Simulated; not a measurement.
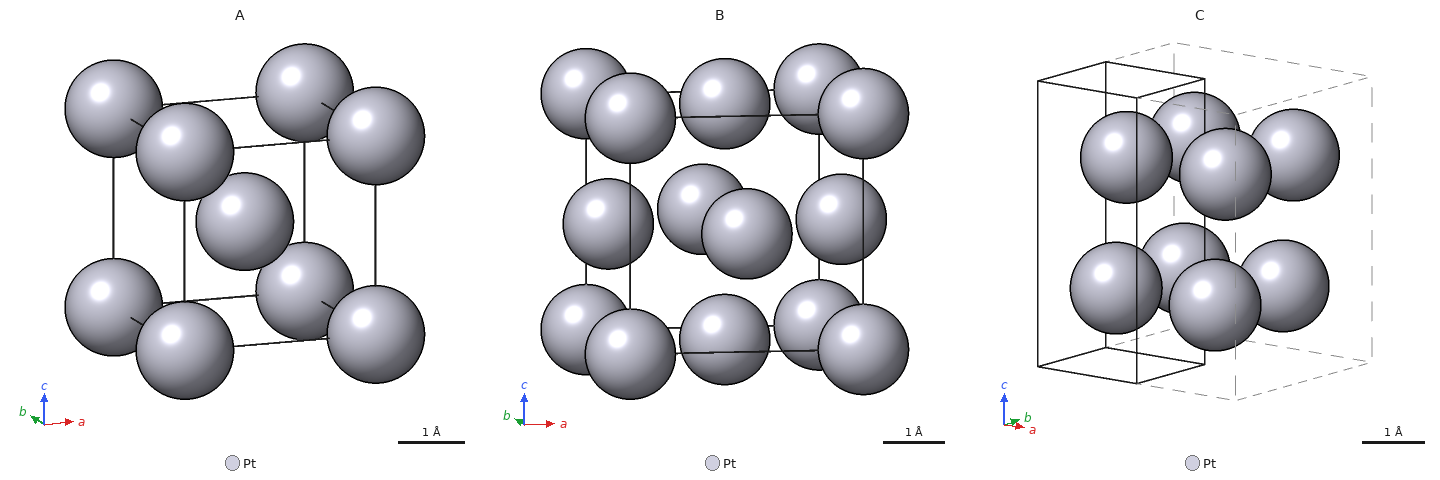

Three structures of Pt, each relaxed (cell and atoms) at zero pressure; conventional cells in solid outline, small ones repeated, each panel with its own scale. Alike in all runs: unnamed code; functional PBEsol; potentials all-electron LAPW, scalar-relativistic; basis error allowed 0.001 eV/atom; occupations fermi-dirac, width 0.05 eV; no spin polarisation; no spin-orbit coupling.

> Give the type and space group of each panel.

A: body-centred cubic (W type), Im-3m; B: face-centred cubic (Cu type), Fm-3m; C: hexagonal close-packed (Mg type), P6₃/mmc.

> Rank them by energy, lowest first.

B, then C (+71 meV/atom) and A (+99 meV/atom), static energies at zero smearing.

> Collect the results in a table.

| panel | space group | E − E(lowest) (meV/atom) | volume (Å³/atom) |
| --- | --- | --- | --- |
| B | Fm-3m | 0 | 15.0 |
| C | P6₃/mmc | 71 | 15.1 |
| A | Im-3m | 99 | 15.2 |

The starts are database entries or structure types tried for this composition, and the most stable form need not be among them.

Caveat: spin-orbit coupling is left out, which matters for Pt, if less for volumes and forces than for levels.

Cost: 3 timed runs behind this (PBEsol cell relaxation) took 22 s to 2.8 min of wall time each, on one thread of various Arm Neoverse and Intel Xeon processors. Launch command: `dft run input.yaml --threads 1 --pin off --max-ram 3072MiB --backend cpu --events-out ev --progress --plain --runs-dir out`. The hosts were shared with other jobs. The program was a development build.
